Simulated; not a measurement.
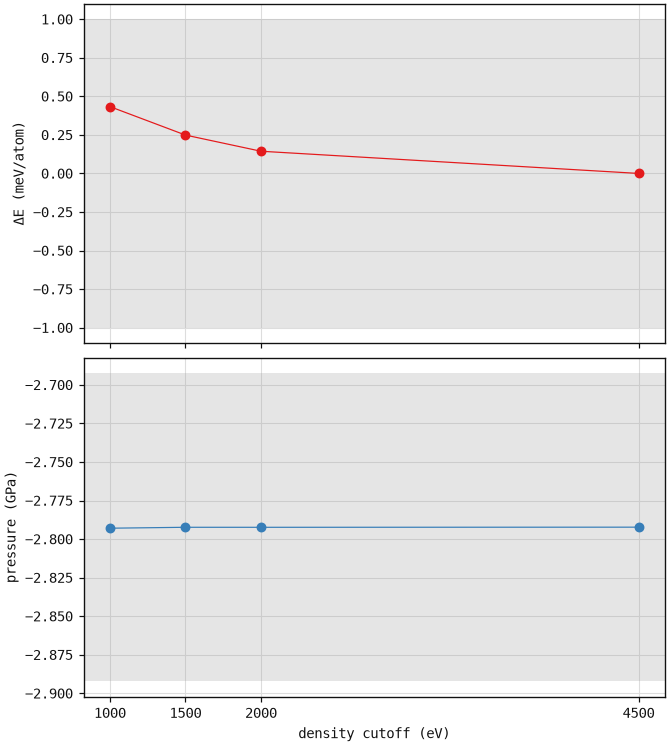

Scan of the density cutoff.
- system: Sn (I4/mmm, 1 atom in the cell)
- method: DFT r2SCAN, scalar-relativistic, plane waves, PAW; cutoff 500 eV, 18×18×18 k-mesh, Gaussian smearing of 0.1 eV
ΔE is the free energy less its value at the largest setting, 4500 eV.
Dashed lines or grey bands mark the tolerance: 1 meV/atom and 0.1 GPa.

> From which setting is the free energy converged to 1 meV/atom?

The free energy is within 1 meV/atom of the largest setting's value at every setting shown, 1000 eV included. The largest deviation is 0.4 meV/atom.

> How does the pressure behave (tolerance 0.1 GPa)?

The pressure is within 0.1 GPa of the largest setting's value at every setting shown, 1000 eV included. The largest deviation is 0.0007 GPa.

Timing: 4 timed runs behind this (r2SCAN single point) needed 11 to 48 s of wall time each, on one thread of Intel Xeon 6975P-C (Granite Rapids) or Intel Xeon at 2.5 GHz (Skylake/Cascade Lake). The hosts were shared with other jobs. The program was a development build.
